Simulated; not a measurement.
```yaml
crystal:
  lattice:
    - [5.66200, 0.00000, 0.00000]
    - [0.00000, 5.66200, 0.00000]
    - [0.00000, 0.00000, 5.66200]
  atoms:
    - { symbol: Fe, position: [0.50000, 0.00000, 0.00000] }
    - { symbol: Fe, position: [0.00000, 0.50000, 0.00000] }
    - { symbol: Fe, position: [0.00000, 0.00000, 0.50000] }
    - { symbol: Fe, position: [0.50000, 0.50000, 0.50000] }
    - { symbol: Fe, position: [0.25000, 0.25000, 0.25000] }
    - { symbol: Fe, position: [0.75000, 0.75000, 0.25000] }
    - { symbol: Fe, position: [0.75000, 0.25000, 0.75000] }
    - { symbol: Fe, position: [0.25000, 0.75000, 0.75000] }
    - { symbol: Fe, position: [0.75000, 0.25000, 0.25000] }
    - { symbol: Fe, position: [0.25000, 0.75000, 0.25000] }
    - { symbol: Fe, position: [0.25000, 0.25000, 0.75000] }
    - { symbol: Fe, position: [0.75000, 0.75000, 0.75000] }
    - { symbol: Si, position: [0.00000, 0.00000, 0.00000] }
    - { symbol: Si, position: [0.50000, 0.50000, 0.00000] }
    - { symbol: Si, position: [0.50000, 0.00000, 0.50000] }
    - { symbol: Si, position: [0.00000, 0.50000, 0.50000] }
```

Space group Fm-3m; computed pressure about −15 GPa in this cell; spin-polarised.

Level of theory: DFT, PBEsol, PAW, plane waves, scalar-relativistic.

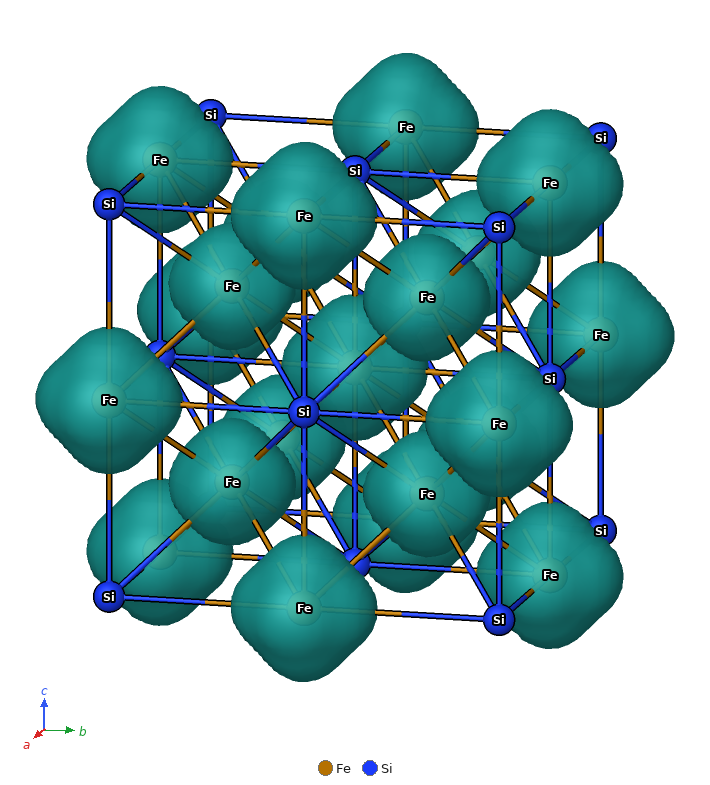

Fe3Si. Isosurfaces of the magnetisation density (up minus down) at +0.08 (teal) and −0.08 e/Å³ (pink), seen slightly off an axis. Sticks mark near contacts.

The density is the valence pseudo-density of a PAW calculation; it isn't the true density close to the nuclei.

### Which atoms carry the moments, and with what signs?

The largest spin moments sit on Fe: +2.5 μB (×4) and +1.3 μB (×8) in one cell of 16 atoms, with smaller moments on other sites: Si (up to −0.06 μB): parallel moments (a ferromagnetic arrangement) in this solution. The cell of the calculation (4 atoms) carries 5.1 μB of net spin moment. Only one sign reaches the isovalue.

Time and hardware: the run behind this (4 atoms in its input) took 4 s of wall time on 2 threads of AMD EPYC 7B13 (Zen 3), with a peak memory of 0.43 GiB. Launch command: `dft run input.yaml --threads 2 --pin off --max-ram 5120MiB --backend cpu --events-out ev --progress --plain --runs-dir out`. The host was shared, and the program was a development build.
